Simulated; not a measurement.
YSi2Ir2

The calculation's input:

```
crystal:
  lattice:
    - [-2.0510555202, 2.0510555202, 5.0165790348]
    - [2.0510555202, -2.0510555202, 5.0165790348]
    - [2.0510555202, 2.0510555202, -5.0165790348]
  atoms:
    - { symbol: "Y", position: [0.0, 0.0, 0.0] }
    - { symbol: Si, position: [0.3776843173, 0.3776843173, 0.0] }
    - { symbol: Si, position: [0.6223156827, 0.6223156827, 0.0] }
    - { symbol: Ir, position: [0.75, 0.25, 0.5] }
    - { symbol: Ir, position: [0.25, 0.75, 0.5] }
basis:
  ecutwfc: 500
kpoints:
  mp_grid: { grid: [12, 12, 12] }
hamiltonian:
  xc: r2scan
scf:
  occupations: { method: gaussian, width: 0.1 }
output:
  forces: true
  stress: true
  eigenvalues: true
  write_density: true
  write_potential: true
  elf: true
  volumetric_format: npy
relax:
  adjacent_minimum: "off"
  f_tol: 0.01
  max_steps: 30
  cell: { stress_tol: 0.1, fix: [volume] }
```

Command:

```sh
dft run input.yaml --threads 2 --pin off --max-ram 5120MiB --backend cpu --events-out ev --progress --plain --runs-dir out
```

Below, planes, directions and counts refer to the conventional cell (a = 4.10 Å, b = 4.10 Å, c = 10.05 Å, α = 90.00°, β = 90.00°, γ = 90.00°).

The fields are those of the run's last geometry, not of the input's.

Space group I4/mmm; changed on purpose from its base cell (volume × 1.03, shape and atoms relaxed); computed pressure about −5 GPa in this cell; computed without spin polarisation.

Level of theory: DFT r2SCAN, scalar-relativistic, plane waves, PAW.

The density is the valence pseudo-density of a PAW calculation; it isn't the true density close to the nuclei.

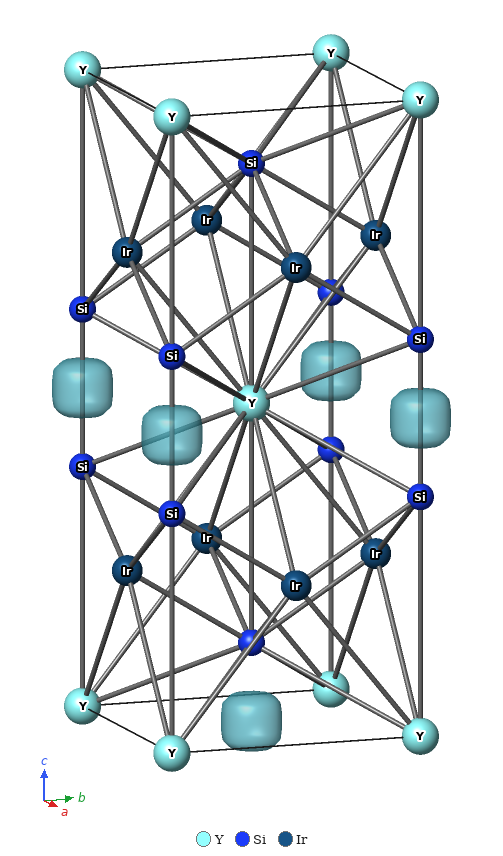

Figure 1. Isosurface of the electron localisation function at 0.8 (cyan), seen slightly off an axis. Core shells and regions of very low density are left out. Sticks mark near contacts.

### Where are the electrons localised?

The surface consists of two regions between bonded Si–Si atoms, counted in one cell of 10 atoms. Any copies at cell faces, edges or corners count once. Along the contacts the grid gives the following. Si–Ir (2.41 Å): the ELF peaks at about 0.65 in the valence shell of Si, 0.9 Å from its nucleus, and is about 0.45 at the midpoint. Si–Si (2.49 Å): the ELF peaks at about 0.90 between the atoms.

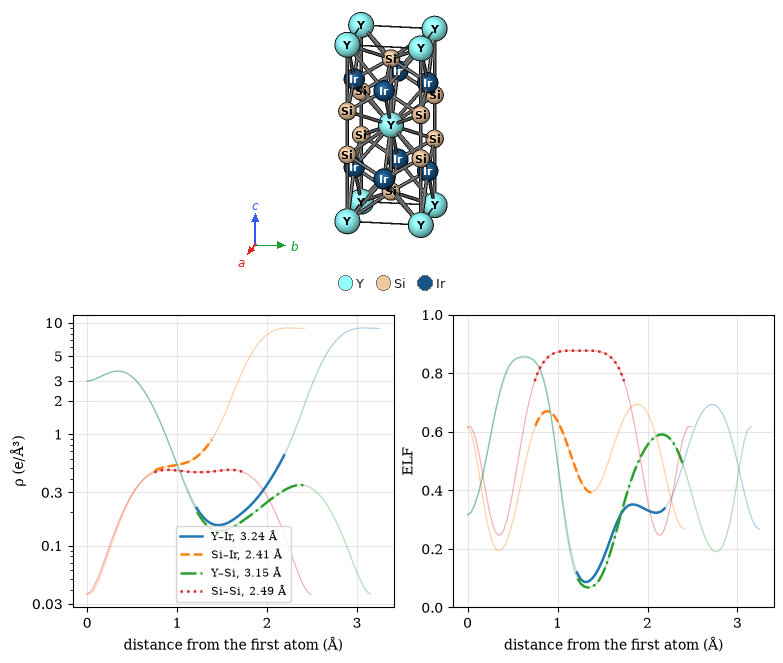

Figure 2. Valence pseudo-density and electron localisation function along straight lines between neighbouring atoms. Thin, pale parts lie inside the atomic spheres. The structure is drawn too.

### Compare the contacts.

Y–Ir (3.24 Å): ρ at the midpoint is about 0.17 e/Å³, with its minimum of 0.15 e/Å³ about 1.5 Å from Y; the ELF is about 0.25 at the midpoint (no shared electron pair shows on this line).
Si–Ir (2.41 Å): ρ at the midpoint is about 0.61 e/Å³; the ELF peaks at about 0.65 in the valence shell of Si, 0.9 Å from its nucleus, and is about 0.45 at the midpoint.
Y–Si (3.15 Å): the density is about 0.14 e/Å³ at the midpoint; the ELF peaks at about 0.60 in the valence shell of Si, 1.0 Å from its nucleus, and drops to about 0.05 between the two atoms (no shared electron pair shows on this line).
Si–Si (2.49 Å): ρ is about 0.46 e/Å³ halfway; the ELF peaks at about 0.90 between the atoms.

### Does the calculation give a band gap?

It has no gap at the Fermi level in this calculation.

Time and hardware: a run of the r2SCAN fixed-volume relaxation behind this (5 atoms in its input) took 2.2 min of wall time on 2 threads of Arm Neoverse V2, with a peak memory of 1.1 GiB. The host was shared, and the program was a development build.
